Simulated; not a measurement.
System: diamond-type Si, space group Fd-3m (No. 227), 2 atoms in the primitive cell. The cell is scaled uniformly. Computed with an electronic-structure code: PBEsol, all-electron LAPW, no spin polarisation, no spin-orbit coupling, 8×8×8 k mesh.

At a = 5.444 Å the lowest conduction levels at the points plotted lie 0.61 eV (X), 1.11 eV (K), 1.44 eV (L) and 0.52 eV (the mesh minimum) above the valence top at Γ.

### How does each level move from a = 5.333 Å to a = 5.550 Å?

X rises by 0.24 eV, K rises by 0.17 eV, L falls by 0.42 eV and the mesh minimum rises by 0.19 eV. Straight lines against ln V have slopes of +1.9 eV at X, +1.4 eV at K, −3.5 eV at L and +1.6 eV at the mesh minimum.

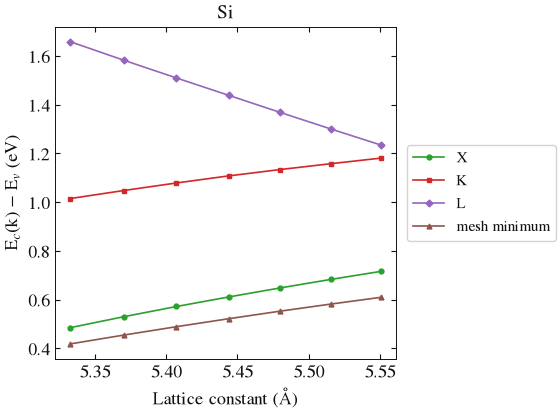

Lowest conduction level at each named k point, counted from the valence-band top at Γ, and the lowest one over the whole k mesh (the mesh minimum, which lies off these points).

```
       cell  X (eV)  K (eV)  L (eV)  mesh minimum (eV)  pressure (GPa)
a = 5.333 Å    0.48    1.01    1.66               0.42             5.9
a = 5.370 Å    0.53    1.05    1.58               0.45             3.5
a = 5.407 Å    0.57    1.08    1.51               0.49             1.4
a = 5.444 Å    0.61    1.11    1.44               0.52            −0.6
a = 5.480 Å    0.65    1.13    1.37               0.55            −2.3
a = 5.515 Å    0.68    1.16    1.30               0.58            −3.9
a = 5.550 Å    0.72    1.18    1.24               0.61            −5.2
```

LDA, GGA and most meta-GGA functionals understate gaps.

Run times: 7 timed runs behind this (PBEsol single point; inputs of 2 atoms) needed 7.7 to 9.9 s of wall time each (median 8.8 s), on one thread of Intel Xeon at 2.5 GHz (Skylake/Cascade Lake). Launch command: `dft run input.yaml --threads 1 --pin off --max-ram 3072MiB --backend cpu --events-out ev --progress --plain --runs-dir out`. The hosts were shared, and the program was a development build.
